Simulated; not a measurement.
MgSe and related structures: several calculations on one system

**1. Relaxation**

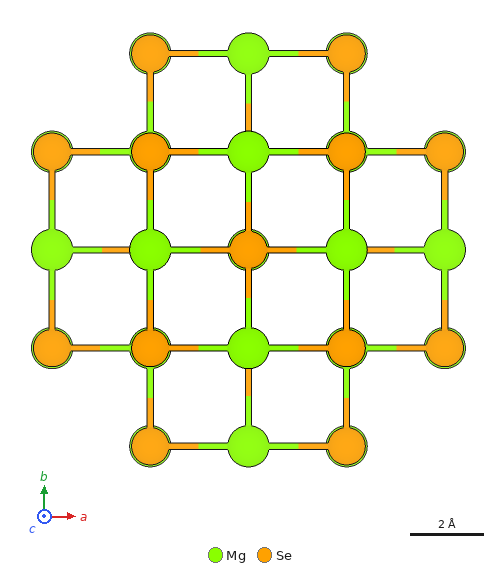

Starting structure of solid MgSe (set up in Fm-3m). The picture is a ball-and-stick view of the conventional cell (4 times the calculation's cell), seen along the c axis. Lengths and directions refer to the drawn axes.

The calculation used an electronic-structure code, DFT PBE, scalar-relativistic, plane waves, PAW.

Input
```yaml
crystal:
  lattice:
    - [0.0, 2.7255, 2.7255]
    - [2.7255, 0.0, 2.7255]
    - [2.7255, 2.7255, 0.0]
  atoms:
    - { symbol: Mg, position: [0.0, 0.0, 0.0] }
    - { symbol: Se, position: [0.5, 0.5, 0.5] }
basis:
  ecutwfc: 420
kpoints:
  mp_grid: { grid: [8, 8, 8] }
hamiltonian:
  xc: pbe
scf:
  occupations: { method: gaussian, width: 0.02 }
output:
  forces: true
  stress: true
  eigenvalues: true
  write_density: true
  write_potential: true
  elf: true
  volumetric_format: npy
relax:
  adjacent_minimum: "off"
  f_tol: 0.005
  max_steps: 80
  cell: { stress_tol: 0.05 }
```

Command:
```bash
dft run input.yaml --threads 4 --pin off --max-ram 9216MiB --backend cpu --events-out ev --progress --plain --runs-dir out
```

Where does the relaxation end?

Answer. Over 2 accepted moves (3 points after the start) the energy falls by 4.0 meV per atom. All forces vanish by symmetry, so only the cell relaxes. Pressure: 2.03 GPa at the start and −0.02 GPa at the end. The SCF was repeated once at an unchanged geometry on a basis and grid sized afresh for the cell, which shifted the energy by less than 0.05 meV per atom at most. No atom moves by more than 0.005 Å relative to the cell. The volume changes by +3.2 %, with a = b = c 5.451 → 5.509 Å (+1.1 %). Near-neighbour distances that change, for instance: Mg1–Se2 2.725 → 2.754 Å. The space group stays Fm-3m (No. 225).

After the run, drawn alike:

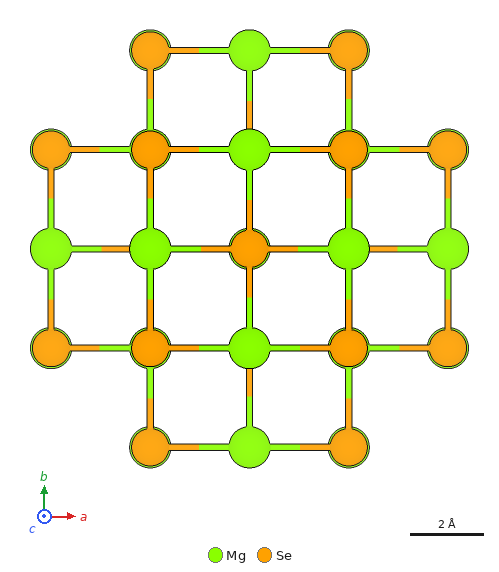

**2. Relaxation**

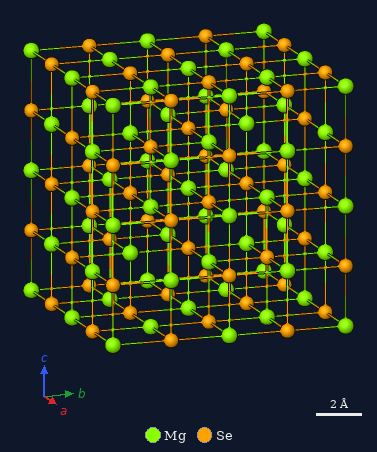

A defect cell of composition Mg₈Se₇, before the relaxation. A ball-and-stick model of the conventional cell (4 times the calculation's cell), seen slightly off an axis. Lengths and directions refer to the drawn axes.

Case: Se vacancy, atoms relaxed.

Level of theory: DFT PBE, scalar-relativistic, plane waves, PAW.

The input:
```yaml
crystal:
  lattice:
    - [-5.5089473509, -5.5089473509, 0.0]
    - [-5.5089473509, 0.0, -5.5089473509]
    - [0.0, -5.5089473509, -5.5089473509]
  atoms:
    - { symbol: Mg, position: [0.5, 0.5, 0.0] }
    - { symbol: Mg, position: [1.0, 0.5, 0.0] }
    - { symbol: Mg, position: [0.5, 1.0, 0.0] }
    - { symbol: Mg, position: [1.0, 1.0, 0.0] }
    - { symbol: Mg, position: [0.5, 0.5, 0.5] }
    - { symbol: Mg, position: [1.0, 0.5, 0.5] }
    - { symbol: Mg, position: [0.5, 1.0, 0.5] }
    - { symbol: Mg, position: [1.0, 1.0, 0.5] }
    - { symbol: Se, position: [0.75, 0.25, 0.25] }
    - { symbol: Se, position: [0.25, 0.75, 0.25] }
    - { symbol: Se, position: [0.75, 0.75, 0.25] }
    - { symbol: Se, position: [0.25, 0.25, 0.75] }
    - { symbol: Se, position: [0.75, 0.25, 0.75] }
    - { symbol: Se, position: [0.25, 0.75, 0.75] }
    - { symbol: Se, position: [0.75, 0.75, 0.75] }
basis:
  ecutwfc: 420
kpoints:
  mp_grid: { grid: [4, 4, 4] }
hamiltonian:
  xc: pbe
scf:
  occupations: { method: gaussian, width: 0.05 }
output:
  forces: true
  stress: true
  eigenvalues: true
  write_density: true
  write_potential: true
  elf: true
  volumetric_format: npy
relax:
  adjacent_minimum: "off"
  f_tol: 0.02
  max_steps: 50
```

Command:
```bash
dft run input.yaml --threads 4 --pin off --max-ram 9216MiB --backend cpu --events-out ev --progress --plain --runs-dir out
```

What does the optimiser find from here?

The largest moves, 0.036 Å, are those of Mg1, Mg2, Mg3, Mg6, Mg7 and Mg8. Mg3 goes along −c. Se stays in place. The lattice vectors keep their values. Among the contacts that change: Mg1–Se15 2.754 → 2.791 Å. After 3 geometry steps the energy has fallen by 17.9 meV per cell of the calculation. Largest force component: 0.16 eV/Å at the start, 0.00045 eV/Å at the end. Cost: 52 s on 4 threads of AMD EPYC (Zen 3) (shared host), peak memory 1.2 GiB.

Limits of the set-up: the periodic images lie only 7.8 Å apart, so the values are limited by the cell's size.

**3. Path**

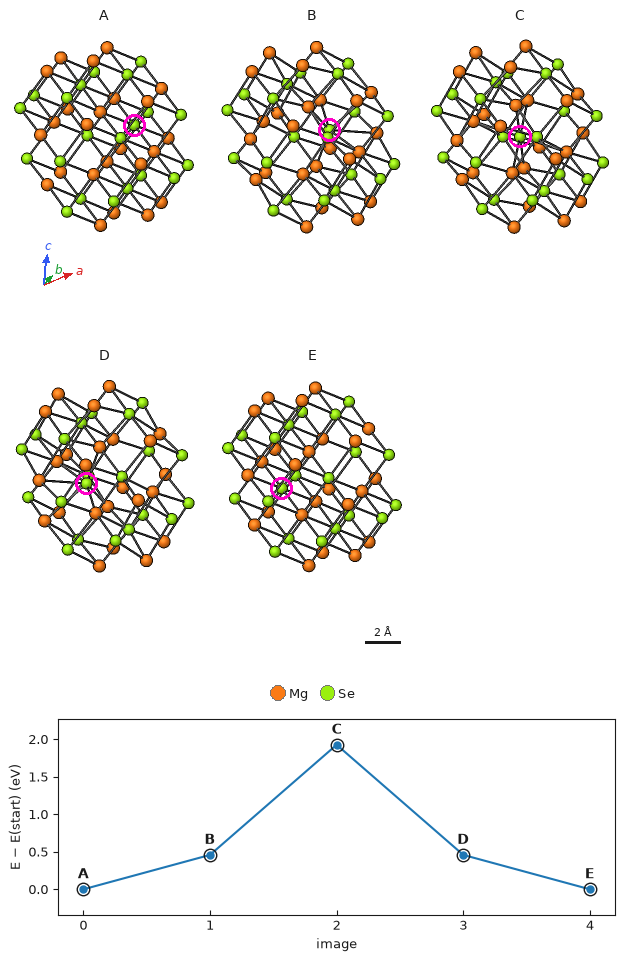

A nudged-elastic-band calculation for a defect cell of composition Mg₈Se₇ with a Se vacancy (15 atoms in the cell). Images are numbered from 0 (start) to 4 (end). Frames A to E are images 0, 1, 2, 3, 4. A ball-and-stick model of the atoms within 6.1 Å of the middle of the path, seen slightly off an axis. The moving atom is ringed, with any periodic copies. Bonds to atoms that aren't drawn are left out.

Level of theory: DFT PBE, scalar-relativistic, plane waves, PAW.

The input:
```yaml
crystal:
  lattice:
    - [-5.5089473509, -5.5089473509, 0.0]
    - [-5.5089473509, 0.0, -5.5089473509]
    - [0.0, -5.5089473509, -5.5089473509]
  atoms:
    - { symbol: Mg, position: [0.4966933166, 0.4966933166, 0.0033066834] }
    - { symbol: Mg, position: [1.0033066834, 0.4966933166, 0.0033066834] }
    - { symbol: Mg, position: [0.4966933166, 1.0033066834, 0.0033066834] }
    - { symbol: Mg, position: [1.0, 1.0, 0.0] }
    - { symbol: Mg, position: [0.5, 0.5, 0.5] }
    - { symbol: Mg, position: [1.0033066834, 0.4966933166, 0.4966933166] }
    - { symbol: Mg, position: [0.4966933166, 1.0033066834, 0.4966933166] }
    - { symbol: Mg, position: [1.0033066834, 1.0033066834, 0.4966933166] }
    - { symbol: Se, position: [0.75, 0.25, 0.25] }
    - { symbol: Se, position: [0.25, 0.75, 0.25] }
    - { symbol: Se, position: [0.75, 0.75, 0.25] }
    - { symbol: Se, position: [0.25, 0.25, 0.75] }
    - { symbol: Se, position: [0.75, 0.25, 0.75] }
    - { symbol: Se, position: [0.25, 0.75, 0.75] }
    - { symbol: Se, position: [0.75, 0.75, 0.75] }
basis:
  ecutwfc: 420
kpoints:
  mp_grid: { grid: [4, 4, 4] }
hamiltonian:
  xc: pbe
scf:
  occupations: { method: gaussian, width: 0.05 }
output:
  forces: true
neb:
  images: 3
  f_tol: 0.05
  max_iterations: 60
  order_check: false
  final_atoms:
    - { symbol: Mg, position: [0.5033066478, 0.4966933522, 0.0033066478] }
    - { symbol: Mg, position: [0.9966933522, 0.4966933522, 0.0033066478] }
    - { symbol: Mg, position: [0.5, 1.0, 0.0] }
    - { symbol: Mg, position: [0.9966933522, 1.0033066478, 0.0033066478] }
    - { symbol: Mg, position: [0.5033066478, 0.4966933522, 0.4966933522] }
    - { symbol: Mg, position: [1.0, 0.5, 0.5] }
    - { symbol: Mg, position: [0.5033066478, 1.0033066478, 0.4966933522] }
    - { symbol: Mg, position: [0.9966933522, 1.0033066478, 0.4966933522] }
    - { symbol: Se, position: [0.25, 0.25, 0.25] }
    - { symbol: Se, position: [0.25, 0.75, 0.25] }
    - { symbol: Se, position: [0.75, 0.75, 0.25] }
    - { symbol: Se, position: [0.25, 0.25, 0.75] }
    - { symbol: Se, position: [0.75, 0.25, 0.75] }
    - { symbol: Se, position: [0.25, 0.75, 0.75] }
    - { symbol: Se, position: [0.75, 0.75, 0.75] }
```

Run as
```bash
dft run input.yaml --threads 4 --pin off --max-ram 9216MiB --backend cpu --events-out ev --progress --plain --runs-dir out
```

### What happens along the path, and what is the barrier?

The two ends have the same energy, and the highest point, image 2, lies 1.93 eV above the start. It is a vacancy jump: a nearby atom moves into the empty site and leaves its own site empty. A Se atom travels furthest, 3.90 Å from end to end, along −a, on a straight line. At the highest image its nearest neighbour (Mg) is 2.42 Å away, against 2.75 Å at the start, and the surrounding atoms stand up to 0.50 Å off the mean of their end positions. The band converged in 7 iterations. The largest component of the band force went from 7.8 to 0.026 eV/Å. The climbing image converged on the top of the path. Its curvatures weren't checked.

Limits of the set-up: the periodic images lie only 7.8 Å apart, so the values are limited by the cell's size.

The run took 33 min on 4 threads of AMD EPYC (Zen 3) (shared host), peak memory 4 GiB.
